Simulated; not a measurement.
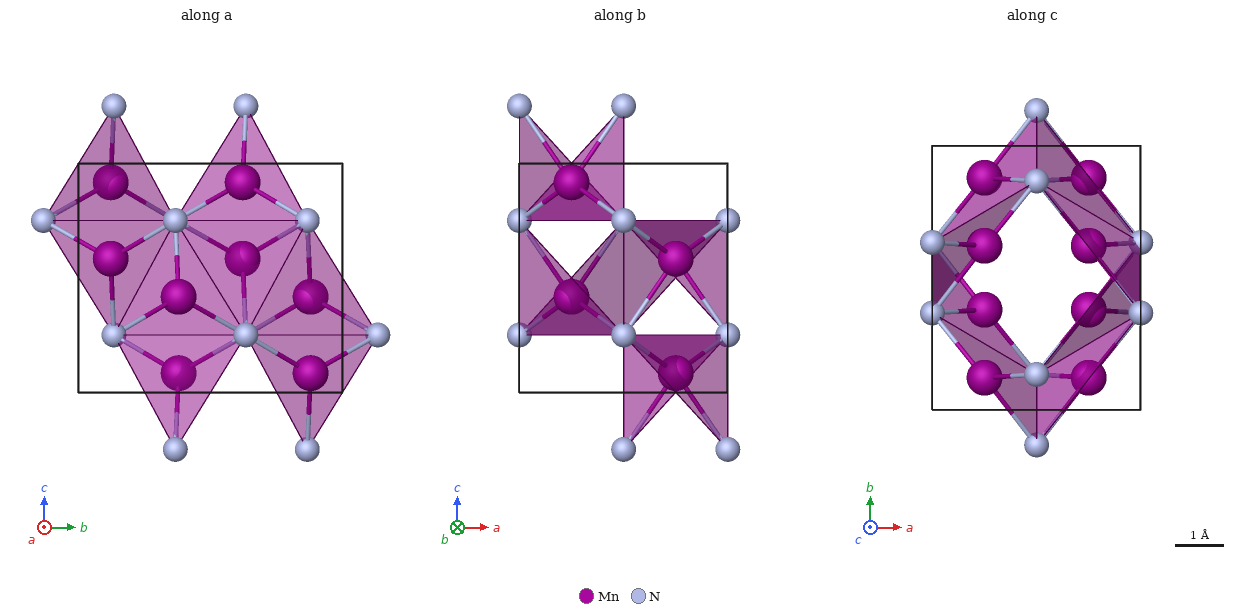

Structure drawing (polyhedral), viewed along the a axis, along the b axis and along the c axis. One conventional unit cell is framed, with atoms on its boundary repeated. Some atoms of the next cells are drawn as well.

Cell constants: a = 4.376 Å, b = 5.541 Å, c = 4.806 Å, α = 90.00°, β = 90.00°, γ = 90.00°.

The bonds drawn are Mn–N up to 2.42 Å (cut-off distances).

The composition is Mn$_{2}$N.

> Space group?

Pbcn (No. 60), with Mn on 8d and N on 4c.

> How is Mn coordinated?

Each Mn has three N at about 1.9 Å. Not all metal-metal contacts are counted.

> Describe the connectivity.

The bonds build a three-dimensional framework.

It goes back to a structure listed in the Materials Project. The final geometry of a relaxation with the program, DFT PBE, scalar-relativistic, plane waves, PAW is shown.

Cost: the PBE cell relaxation behind this (12 atoms in its input) took 14 min on one thread of Intel Xeon Platinum 8259CL (Skylake/Cascade Lake), with a peak memory of 2 GiB. The host was shared, and the program was a development build.
